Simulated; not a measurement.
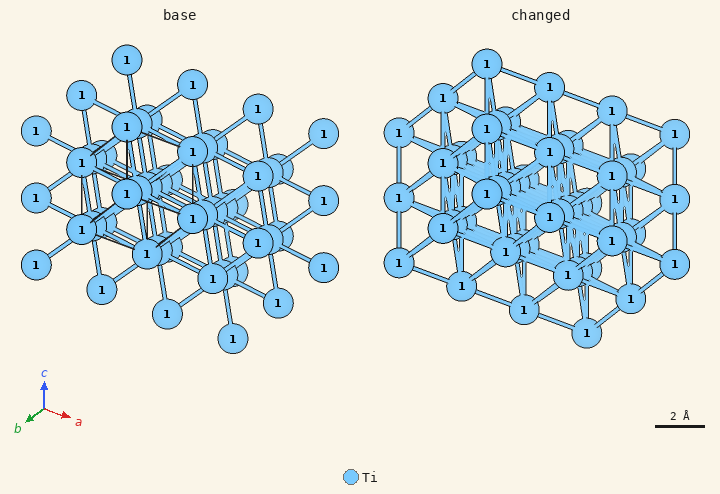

Left: a symmetric starting cell of Ti. Right: the same structure after one change, at the same scale. The picture is a ball-and-stick view of the conventional cell (2 times the calculation's cell), repeated 3 × 2 × 2 with one cell outlined, seen from a free direction. Lengths and directions refer to the drawn axes.

Method: DFT PBEsol, scalar-relativistic, plane waves, PAW. (plane-wave cutoff 420 eV; k-point mesh 16 × 16 × 16; occupations gaussian; smearing width 0.1 eV; no spin polarisation)

Q: Which change leads from the left to the right?

A: The cell is strained by −4.5 % along a and −3.0 % across it (volume −10.3 %), the atoms keeping their fractional coordinates. No relaxation follows. The starting cell wasn't computed here and needn't be at equilibrium, so the pressure needn't be due to the change alone.

Q: How do the computed properties respond?

A: The pressure is 5.0 GPa (not all of it need come from the change, since the unchanged cell can be under pressure at this level too). All forces vanish by symmetry. Near-neighbour distances before and after: Ti–Ti 3.282 → 3.133 to 3.182 Å, Ti–Ti 2.842 → 2.742 Å. The space group (tolerance 0.01 Å) goes from Im-3m (No. 229) to I4/mmm (No. 139).

The PBEsol single point behind this took 8.4 s (wall time) on one thread (processor not recorded). The command was `dft run input.yaml --threads 1 --pin off --max-ram 1331MiB --backend cpu --events-out ev --progress --plain --runs-dir out`. The program was a development build.
